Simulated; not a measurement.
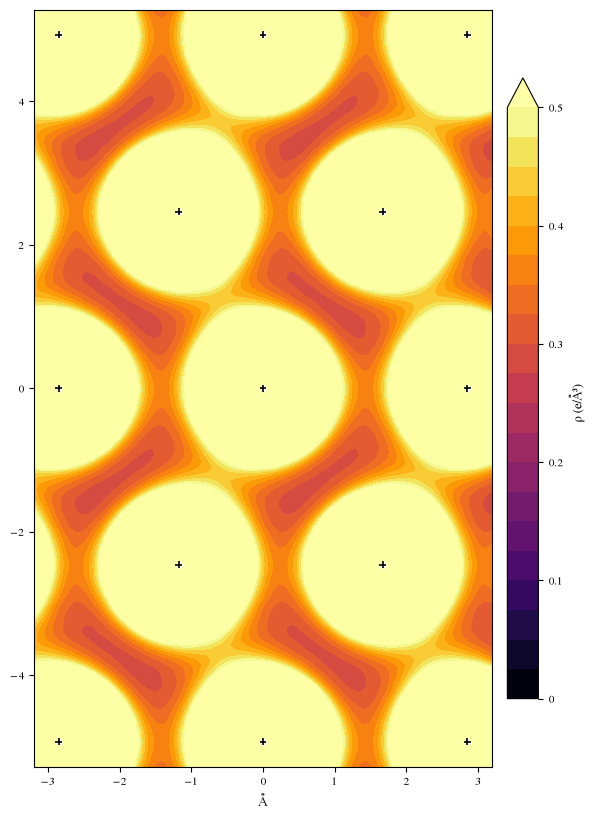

The valence pseudo-density on a plane through atoms (crosses mark nuclei in the plane).

Level of theory: Kohn-Sham DFT of a periodic cell, PBE, built-in PAW.

Candidates:
A. SnO2, a = 3.25 Å, b = 3.25 Å, c = 10.86 Å, α = 90.00°, β = 90.00°, γ = 120.00°. Space group P6₃/mmc; a cell that goes back to a database of computed crystals (as listed there, or changed since), not necessarily the ambient phase; computed pressure about −3 GPa in this cell.
B. TiAl3, a = 2.84 Å, b = 4.68 Å, c = 4.90 Å, α = 90.00°, β = 90.00°, γ = 90.00°. Space group P1; a structure from a database of computed crystals, not necessarily the ambient phase; changed on purpose from its base cell (atoms moved at random by about 0.05 A); not relaxed (largest force 0.5 eV/Å).
C. W, a = 2.85 Å, b = 4.93 Å, c = 4.99 Å, α = 90.00°, β = 90.00°, γ = 90.00°. Space group Pbcm; a cell that goes back to a database of computed crystals (as listed there, or changed since), not necessarily the ambient phase; computed pressure about −12 GPa in this cell.

Which candidate gave the map?

Answer. Candidate C: W on the (001) plane of the conventional cell, which holds W. W–W (2.73 Å): ρ is about 0.43 e/Å³ halfway. W–W (2.85 Å): the density is about 0.36 e/Å³ at the midpoint.

Timing: 3 timed runs behind this (PBE single point; inputs of 4 to 6 atoms) needed 4.6 to 15 s of wall time each, on 2 threads of Intel Xeon at 2.5 GHz (Skylake/Cascade Lake). Launch command: `dft run input.yaml --threads 2 --pin off --max-ram 5120MiB --backend cpu --events-out ev --progress --plain --runs-dir out`. The hosts were shared, and the program was a development build.
